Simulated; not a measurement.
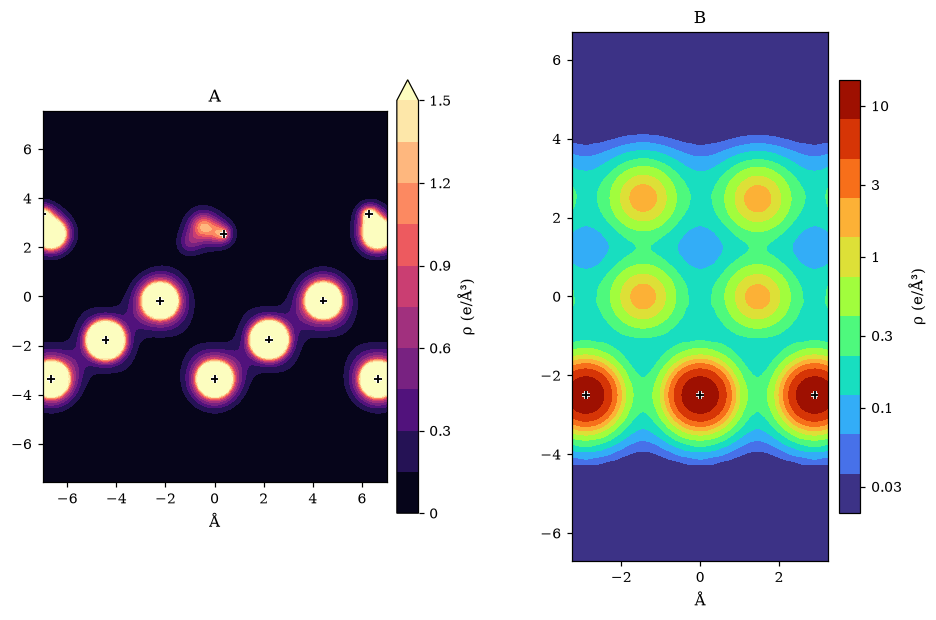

The valence electron density of 2 systems, each on a plane through atoms (crosses mark nuclei in the plane).

Level of theory: DFT PBE+D3(BJ), scalar-relativistic, plane waves, PAW.

System 1: Au (slab), the (010) plane of the calculation cell, a cut from vacuum to vacuum. 

```xyz
12
Lattice="5.8028 0.0000 0.0000 -2.9014 5.0254 0.0000 0.0000 0.0000 24.4541" Properties=species:S:1:pos:R:3 pbc="T T T"
Au    1.4507    0.8376    7.9999
Au    0.0000    3.3503    7.9999
Au    4.3521    0.8376    7.9999
Au    2.9014    3.3503    7.9999
Au    2.9076    1.6802   10.4920
Au    1.4557    4.1924   10.4927
Au    0.0028    1.6794   10.4976
Au   -1.4469    4.1907   10.4989
Au   -1.4431    2.5202   12.9968
Au    0.0077    0.0083   12.9988
Au    1.4617    2.5184   12.9775
Au    2.9096    0.0097   12.9827
```

System 2: Sn$_{2}$H$_{2}$Se$_{4}$O (slab), the (110) plane of the calculation cell, a cut from vacuum to vacuum. 

```cif
data_structure
_symmetry_space_group_name_H-M 'P 1'
_symmetry_Int_Tables_number 1
_cell_length_a 7.6781
_cell_length_b 7.6781
_cell_length_c 21.7942
_cell_angle_alpha 90.000
_cell_angle_beta 90.000
_cell_angle_gamma 120.000
_cell_volume 1112.70
loop_
_atom_site_label
_atom_site_type_symbol
_atom_site_fract_x
_atom_site_fract_y
_atom_site_fract_z
_atom_site_occupancy
Se1 Se 0.33333 0.16667 0.36707 1
Se2 Se 0.33333 0.66667 0.36707 1
Se3 Se 0.83333 0.16667 0.36707 1
Se4 Se 0.83333 0.66667 0.36707 1
Sn1 Sn 0.99960 0.00089 0.43969 1
Sn2 Sn 0.99942 0.49924 0.44024 1
Sn3 Sn 0.50054 0.99990 0.44033 1
Sn4 Sn 0.50007 0.49974 0.44076 1
Se5 Se 0.16669 0.33399 0.51366 1
Se6 Se 0.16643 0.83354 0.51326 1
Se7 Se 0.66615 0.33322 0.51360 1
Se8 Se 0.66827 0.83290 0.51303 1
O1 O 0.38890 0.78781 0.64989 1
H1 H 0.30484 0.80287 0.61917 1
H2 H 0.38611 0.66453 0.63793 1
O2 O 0.78965 0.12446 0.63866 1
H3 H 0.65299 0.01041 0.64500 1
H4 H 0.81729 0.20467 0.67555 1
```

> Match each panel to its system.

Panel A is system 2, Sn$_{2}$H$_{2}$Se$_{4}$O: the plane holds Se, Sn and H. Sn–Se (2.72 Å): ρ at the midpoint is about 0.39 e/Å³. Panel B is system 1, Au: the plane holds Au. Au–Au (2.90 Å): ρ at the midpoint is about 0.27 e/Å³.

Run times: of two timed runs behind this (PBE+D3(BJ) single point; inputs of 12 to 18 atoms), the shorter took 24 s of wall time and the longer 29 s, on 4 threads of Arm Neoverse V1 or Arm Neoverse V2. Launch command: `dft run input.yaml --threads 4 --pin off --max-ram 10240MiB --backend cpu --events-out ev --progress --plain --runs-dir out`. The hosts were shared with other jobs. The program was a development build.
